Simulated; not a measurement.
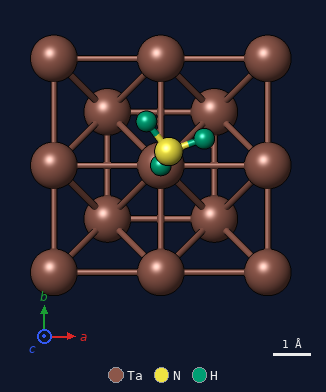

A slab of composition Ta16H3N (cut from the Fm-3m phase), before the constrained relaxation. The picture is a ball-and-stick view of the cell of the calculation, outlined in the plane, without the vacuum (origin shifted), seen along the c axis.

Case: 1 NH3 a cell, tilted, over a top Ta site. The slab is the (1 0 0) face of Ta with NH3 on it. 8 atoms are held fixed.

The calculation used an electronic-structure code, DFT PBE+D3(BJ), scalar-relativistic, plane waves, PAW.

Input file:
```yaml
crystal:
  lattice:
    - [5.9136804077, 0.0, 0.0]
    - [0.0, 5.9136804077, 0.0]
    - [0.0, 0.0, 25.355105277]
  atoms:
    - { symbol: Ta, position: [0.25, 0.25, 0.3155183113] }
    - { symbol: Ta, position: [0.25, 0.75, 0.3155183113] }
    - { symbol: Ta, position: [0.75, 0.25, 0.3155183113] }
    - { symbol: Ta, position: [0.75, 0.75, 0.3155183113] }
    - { symbol: Ta, position: [0.5, 0.5, 0.3979790913] }
    - { symbol: Ta, position: [0.5, 0.0, 0.3979790913] }
    - { symbol: Ta, position: [0.0, 0.5, 0.3979790913] }
    - { symbol: Ta, position: [0.0, 0.0, 0.3979790913] }
    - { symbol: Ta, position: [0.75, 0.75, 0.4859826853] }
    - { symbol: Ta, position: [0.75, 0.25, 0.4859826853] }
    - { symbol: Ta, position: [0.25, 0.75, 0.4859826853] }
    - { symbol: Ta, position: [0.25, 0.25, 0.4859826853] }
    - { symbol: Ta, position: [0.0, 0.0, 0.5659141428] }
    - { symbol: Ta, position: [0.0, 0.5, 0.5659141428] }
    - { symbol: Ta, position: [0.5, 0.0, 0.5659141428] }
    - { symbol: Ta, position: [0.5, 0.5, 0.5659141428] }
    - { symbol: "N", position: [0.0371672455, 0.0648519064, 0.7053850683] }
    - { symbol: H, position: [0.0, 0.0, 0.6680631961] }
    - { symbol: H, position: [-0.0668460653, 0.2057181961, 0.7107646555] }
    - { symbol: H, position: [0.2031173027, 0.1248884298, 0.7037838129] }
basis:
  ecutwfc: 420
kpoints:
  mp_grid: { grid: [3, 3, 1] }
hamiltonian:
  xc: pbe
  dispersion: d3bj
scf:
  occupations: { method: gaussian, width: 0.1 }
output:
  forces: true
  eigenvalues: true
  write_density: true
  write_potential: true
  elf: true
  volumetric_format: npy
relax:
  adjacent_minimum: "off"
  f_tol: 0.04
  max_steps: 100
  constraints: [{ sites: [0, 1, 2, 3, 4, 5, 6, 7] }]
efield:
  axis: 3
  dipole_correction: true
  ramp_width: 0.04
```

Run as
```bash
dft run input.yaml --threads 4 --pin off --max-ram 10240MiB --backend cpu --events-out ev --progress --plain --runs-dir out
```

### Predict the outcome.

The atom that moves furthest is H18 (1.37 Å within the plane). Largest moves by element: H 1.37 Å, N 1.23 Å, Ta 0.57 Å. The cell doesn't change. Near-neighbour distances that change, for instance: Ta13–N17 3.564 → 2.295 Å, Ta14–Ta15 4.182 → 3.480 Å, Ta13–Ta16 4.182 → 3.516 Å, Ta10–Ta16 2.912 → 3.475 Å. New bonds form, among them: Ta13–N17 (3.56 → 2.29 Å). Bond angles that change, for instance: H18–N17–H19 106.7° → 109.8°, H18–N17–H20 106.7° → 109.3°. Over 28 accepted moves (32 points after the start) the energy falls by 1.332 eV per cell of the calculation. Largest force component: 0.8 eV/Å at the start, 0.038 eV/Å at the end. The line search rejected the trial steps at points 9, 17, 25, 29 of the run, counted from 0. The forces were under the threshold at step 18, but the run went on from there.

After the run, drawn alike:

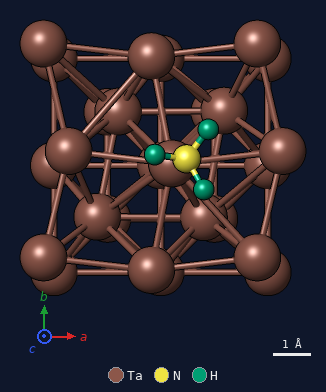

Limits of the set-up: the periodic images lie only 5.9 Å apart, so the values are limited by the cell's size.

Cost: the PBE+D3(BJ) relaxation behind this (20 atoms in its input) took 5.5 min (wall time) on 4 threads of Intel Xeon 6975P-C (Granite Rapids), with a peak memory of 2.4 GiB. The host was shared, and the program was a development build.
